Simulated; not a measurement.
## Geometry relaxation of NaTiS2 (part 1 of 2)

System: NaTiS2 (4 atoms in the cell).
Method: DFT PBE, scalar-relativistic, plane waves, PAW, spin-polarised.

The structure derives from an entry of the Crystallography Open Database. It belongs to a series of runs on one base structure; here: structure reported for this formula (R-3m, No. 166). Figures and captions count atoms from 1; the log counts them from 0 in places.

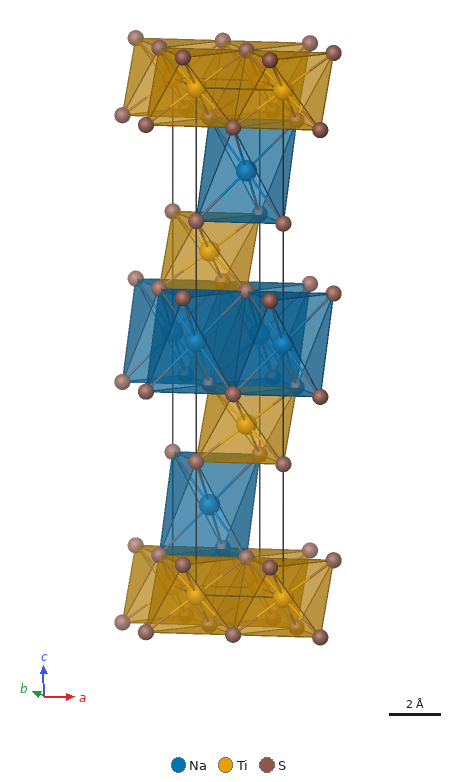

The starting structure (polyhedral view of the cell 3 times as large as that of the calculation, set on its symmetry axes, seen slightly off an axis; polyhedra are completed across the faces of the cell). An atom can appear more than once, as a periodic image.

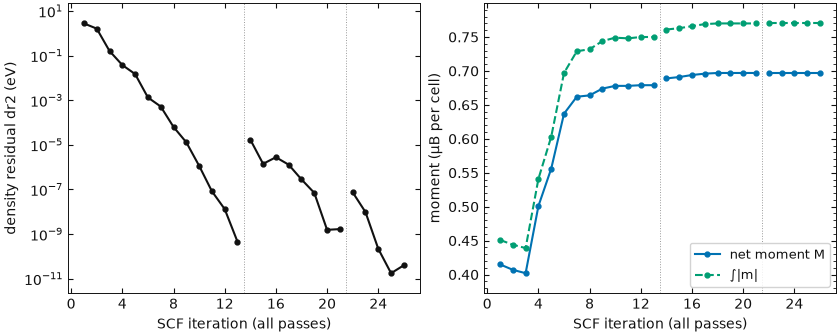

Convergence of the self-consistent field: density residual dr2 and magnetic moment against the SCF iteration. The dotted lines part the SCF passes of the relaxation: geometry steps, rejected trials and re-solves on a re-selected basis. The passes take 13, 8 and 5 iterations. The net moment goes from 0.4 to 0.7 μB per cell.

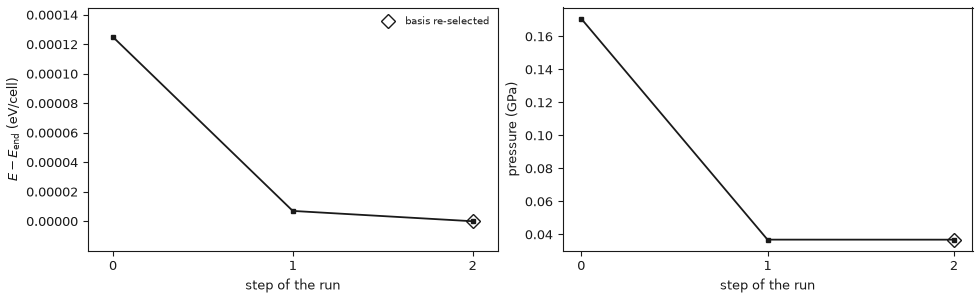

Progress of the relaxation, step by step (the first geometry is step 0 here and step 1 in the log). No atom moves by more than 0.005 Å relative to the cell. After 1 geometry step the energy has fallen by 0.1 meV per cell of the calculation. The largest force component goes from 0.015 to 0.0016 eV/Å. The pressure goes from 0.17 to 0.04 GPa. A last SCF at the same geometry on a re-selected plane-wave basis shifts the energy by next to nothing (0.0 meV per cell of the calculation).

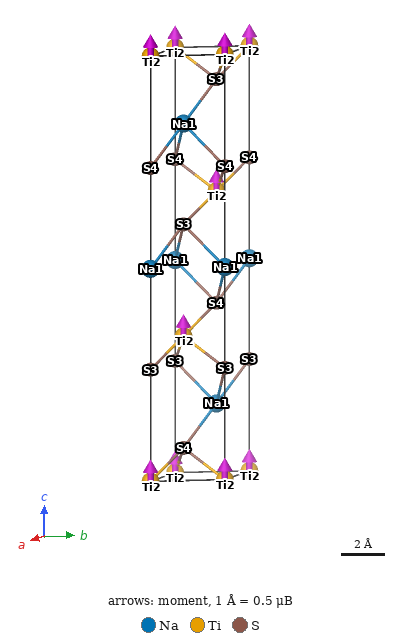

Magnetic moments of the sites as pink arrows (ball-and-stick view of the cell 3 times as large as that of the calculation, set on its symmetry axes, seen slightly off an axis; atoms are numbered from 1 in the order of the input); small moments hardly show. The run is collinear, so the axis drawn is arbitrary. Site moments: Ti2 (0.52 μB). They are counted near the atoms and needn't add up to the moment of the cell.

The input and output of the run follow.

## The input
```yaml
crystal:
  lattice:
    - [1.7768582235, 1.0258695737, 6.7099941824]
    - [-1.7768582235, 1.0258695737, 6.7099941824]
    - [0.0, -2.0517391473, 6.7099941824]
  atoms:
    - { symbol: Na, position: [0.5, 0.5, 0.5] }
    - { symbol: Ti, position: [0.0, 0.0, 0.0], spin: 0.5 }
    - { symbol: S, position: [0.2628985129, 0.2628985129, 0.2628985129] }
    - { symbol: S, position: [0.7371014871, 0.7371014871, 0.7371014871] }
basis:
  ecutwfc: 420
kpoints:
  mp_grid: { grid: [18, 18, 18] }
hamiltonian:
  xc: pbe
scf:
  occupations: { method: gaussian, width: 0.1 }
output:
  forces: true
  stress: true
  eigenvalues: true
  populations: true
magnetization:
  spin_polarized: true
relax:
  adjacent_minimum: "off"
  f_tol: 0.01
  max_steps: 80
  cell: { stress_tol: 0.05 }
```

Run as:
```bash
dft run input.yaml --threads 1 --pin off --max-ram 2560MiB --backend cpu --events-out ev --progress --plain --runs-dir out
```

## Output
```
basis.fft_grid_basis auto: the FFT boxes are laid along the combinations [[1, 0, -1], [0, 1, -1], [0, 0, 1]] of the cell's own vectors, 3.554, 3.554 and 7.017 Å long. The dense box has 24×24×48 points. Along the cell's own vectors, as sized, it would have 48×48×48, 4.00 times as many. Of the 12 symmetry operations that the crystal satisfies within crystal.symmetry.tolerance (time reversal apart; of a slab, those that keep its plane) the dense box along the cell's own vectors carries 12, and the one as laid loses 8 of those. basis.fft_grid_basis: typed keeps the cell's own vectors: state it where this run's energies or levels are differenced outside the engine with another run's, or held beside a run that keeps those vectors.
Engine: dft, aarch64-unknown-linux-gnu
Pseudopotentials: kind: paw
Pseudopotential: Na, paw, valence charge 9, recommended cutoff 420 eV (normal), Na.paw
Pseudopotential: Ti, paw, valence charge 12, recommended cutoff 420 eV (normal), Ti.paw
Pseudopotential: S, paw, valence charge 6, recommended cutoff 420 eV (normal), S.paw
Functional definition: PBE
  parameter kappa = 0.804
  parameter beta = 0.06672455060314922
  exchange = pbe_x(kappa = kappa, mu = beta*pi^2/3)
  correlation = pbe_c(beta = beta)
Crystal: 4 atoms, lattice volume = 73.387 Å³
Basis set: ecut = 420 eV, 1427 PW (Γ), FFT grids on a1−a3, a2−a3, a3, exchange–correlation on 48×48×96 points (8 copies of the dense FFT grid, shifted against one another)
Bands: 21, of which v1, the nominal top of the filled ones, is band 17 counted from 1 (16 counted from 0)
Symmetry: 12 space group operations
Space group: R-3m (ITA 166), of the structure as read, at distance tolerance 4.2e-5 Å
Magnetic group: BNS 166.97 (UNI 1327), of the structure as read, at distance tolerance 4.2e-5 Å
k-points: 580 of 5832
Non-local potential: Na, projectors of the file, l = 0: 3, l = 1: 2, l = 2: 1
Non-local potential: Ti, projectors of the file, l = 0: 3, l = 1: 2, l = 2: 3, l = 3: 1
Non-local potential: S, projectors of the file, l = 0: 2, l = 1: 2, l = 2: 2
PAW form: soft (Blöchl's): semilocal exchange-correlation on the pseudo side does not see the compensation charge
PAW one-centre angular grid: Na, 110 points (default); XC on 64 Gauss nodes
PAW one-centre angular grid: Ti, 590 points (default); XC on 64 Gauss nodes
PAW one-centre angular grid: S, 110 points (default); XC on 64 Gauss nodes
Initial density: superposition of atomic densities (chi_scale 0.1, normalization cell, long waves kept (reshape's long-wave potential 0.20 eV rms))
Starting moments: Σ|m| = 0.5 μB on 1 of 4 sites
Initial wavefunctions: pseudopotential atomic-orbital guess
Functional: x = pbe(κ = 0.804, μ = 0.2195149727645171), c = pbe(β = 0.06672455060314922)
SCF iter   1: F=—  HF=-5796.588693 eV  |F-HF|=—  |Δ(HF+E_count)|=         —  Δρ=2.68e-2 (↑2.68e-2 ↓2.42e-2)  dr2=2.75e0  dr2_m=1.01e-2  M=0.415 μB ∫|m|=0.451 μB  β_m=0.30  ethr=3.10e-3  ⟨swp⟩=5.0  Hψ=114377  notcnv=0
Mixer restart at iter 1: flushing history
preconditioner: auto → Kerker (q_TF=auto, 2.388 Å⁻¹)  [metal: Δε(μ)=0.000 eV  Ē_g=7.774 eV  σ=0.100 eV  W_gap=0.00  n_scr=16 (ndim 8)  ℏωp=17.9 eV  f_vac=0.000  D(μ)=2.34/eV (n_scr^D=22)]
spin=Collinear: Kerker preconditioning applied to the charge; magnetization (m = ρ↑ − ρ↓) channel mixes plain (no charge-response kernel on spin).
SCF iter   2: F=—  HF=-5796.041037 eV  |F-HF|=—  |Δ(HF+E_count)|=   5.48e-1  Δρ=1.80e-2 (↑1.80e-2 ↓1.65e-2)  dr2=1.61e0  dr2_m=4.82e-3  M=0.407 μB ∫|m|=0.444 μB  β_m=0.60  ethr=3.10e-3  ⟨swp⟩=2.0  Hψ=38527  notcnv=0  defer=81
SCF iter   3: F=—  HF=-5795.550261 eV  |F-HF|=—  |Δ(HF+E_count)|=   4.91e-1  Δρ=4.68e-3 (↑4.68e-3 ↓4.58e-3)  dr2=1.60e-1  dr2_m=1.28e-4  M=0.402 μB ∫|m|=0.439 μB  β_m=0.79  ethr=3.10e-3  ⟨swp⟩=3.0  Hψ=45527  notcnv=0  defer=81
SCF iter   4: F=—  HF=-5795.667170 eV  |F-HF|=—  |Δ(HF+E_count)|=         —  Δρ=4.78e-3 (↑4.78e-3 ↓2.18e-3)  dr2=3.75e-2  dr2_m=4.17e-3  M=0.501 μB ∫|m|=0.541 μB  β_m=0.79  ethr=4.84e-4  ⟨swp⟩=2.3  Hψ=45257  notcnv=0  defer=78
Mixer restart at iter 4: flushing history
SCF iter   5: F=—  HF=-5795.684954 eV  |F-HF|=—  |Δ(HF+E_count)|=   1.78e-2  Δρ=3.00e-3 (↑3.00e-3 ↓1.64e-3)  dr2=1.48e-2  dr2_m=2.27e-3  M=0.556 μB ∫|m|=0.603 μB  β_m=0.81  ethr=1.14e-4  ⟨swp⟩=2.1  Hψ=38532  notcnv=0  defer=78
SCF iter   6: F=—  HF=-5795.683882 eV  |F-HF|=—  |Δ(HF+E_count)|=   1.07e-3  Δρ=1.04e-3 (↑1.04e-3 ↓1.04e-3)  dr2=1.32e-3  dr2_m=5.37e-4  M=0.637 μB ∫|m|=0.697 μB  β_m=0.95  ethr=4.49e-5  ⟨swp⟩=2.5  Hψ=48790  notcnv=0  defer=76
SCF iter   7: F=—  HF=-5795.684516 eV  |F-HF|=—  |Δ(HF+E_count)|=   6.34e-4  Δρ=5.85e-4 (↑3.42e-4 ↓5.85e-4)  dr2=5.19e-4  dr2_m=4.39e-5  M=0.662 μB ∫|m|=0.729 μB  β_m=0.97  ethr=3.99e-6  ⟨swp⟩=2.0  Hψ=46539  notcnv=0  defer=76
SCF iter   8: F=—  HF=-5795.685192 eV  |F-HF|=—  |Δ(HF+E_count)|=   6.76e-4  Δρ=3.04e-4 (↑1.83e-4 ↓3.04e-4)  dr2=6.32e-5  dr2_m=3.57e-5  M=0.664 μB ∫|m|=0.732 μB  β_m=0.99  ethr=1.57e-6  ⟨swp⟩=2.0  Hψ=42711  notcnv=0  defer=76
SCF iter   9: F=—  HF=-5795.685222 eV  |F-HF|=—  |Δ(HF+E_count)|=   3.06e-5  Δρ=1.57e-4 (↑1.57e-4 ↓6.14e-5)  dr2=1.29e-5  dr2_m=5.23e-6  M=0.674 μB ∫|m|=0.744 μB  β_m=0.87  ethr=1.91e-7  ⟨swp⟩=2.0  Hψ=43942  notcnv=0  defer=76
SCF iter  10: F=—  HF=-5795.685222 eV  |F-HF|=—  |Δ(HF+E_count)|=   7.00e-7  Δρ=2.30e-5 (↑2.22e-5 ↓2.30e-5)  dr2=1.15e-6  dr2_m=1.20e-7  M=0.678 μB ∫|m|=0.749 μB  β_m=0.93  ethr=3.90e-8  ⟨swp⟩=2.0  Hψ=43873  notcnv=0  defer=76
SCF iter  11: F=—  HF=-5795.685223 eV  |F-HF|=—  |Δ(HF+E_count)|=   9.13e-7  Δρ=2.39e-5 (↑2.39e-5 ↓1.78e-5)  dr2=8.25e-8  dr2_m=2.79e-7  M=0.678 μB ∫|m|=0.748 μB  β_m=0.97  ethr=3.50e-9  ⟨swp⟩=2.0  Hψ=34764  notcnv=0  defer=76
SCF iter  12: F=—  HF=-5795.685223 eV  |F-HF|=—  |Δ(HF+E_count)|=   1.48e-7  Δρ=3.92e-6 (↑3.92e-6 ↓1.98e-6)  dr2=1.31e-8  dr2_m=4.36e-9  M=0.679 μB ∫|m|=0.750 μB  β_m=0.98  ethr=2.50e-10  ⟨swp⟩=2.4  Hψ=44358  notcnv=0  defer=76
SCF iter  13: F=-5795.685223 eV  HF=-5795.685223 eV  |F-HF|=2.64e-11  |Δ(HF+E_count)|=   6.31e-9  Δρ=6.54e-7 (↑6.54e-7 ↓3.67e-7)  dr2=4.52e-10  dr2_m=1.17e-10  M=0.679 μB ∫|m|=0.750 μB  ethr=3.96e-11  ⟨swp⟩=2.3  Hψ=79314  notcnv=0
SCF 1 converged in 13 iterations: F = -5795.685223 eV  dr2 = 4.52e-10
  greatest PAW one-centre occupation: 0.999 electrons in one spin orbital (limit 2), on the Na atom at site 0 (counted from 0), in its partial waves of l = 0
relax step   1: F+E_penalty+E_count = -5795.68522283 eV  Δ(F+E_penalty+E_count) = +0.000e0 eV  max|allowed force component| = 1.511e-2 eV/Å  Δτ_max = 0.0000 Å  P = +0.171 GPa  Ω = 73.387 Å³  (13 SCF iters, dr2 threshold 1.00e-7 eV, accepted)
Crystal: 4 atoms, lattice volume = 73.539 Å³
Basis set: ecut = 420 eV, 1433 PW (Γ), FFT grids on a1−a3, a2−a3, a3, exchange–correlation on 48×48×96 points (8 copies of the dense FFT grid, shifted against one another)
Initial density: handed on by an earlier stage of this run
Starting moments: Σ|m| = 0.5 μB on 1 of 4 sites; this step starts from the density that it was given
Initial wavefunctions: those handed on with the density
iter 1 solved again at ethr=4.16e-8 eV; its pass at ethr=3.10e-3 eV (dr2=1.37e-5 eV) is discarded
```

Run time: the PBE cell relaxation behind this (4 atoms in its input) took 5.9 min (wall time) on one thread of Arm Neoverse V2, with a peak memory of 1.4 GiB. The host was shared with other jobs. The program was a development build.
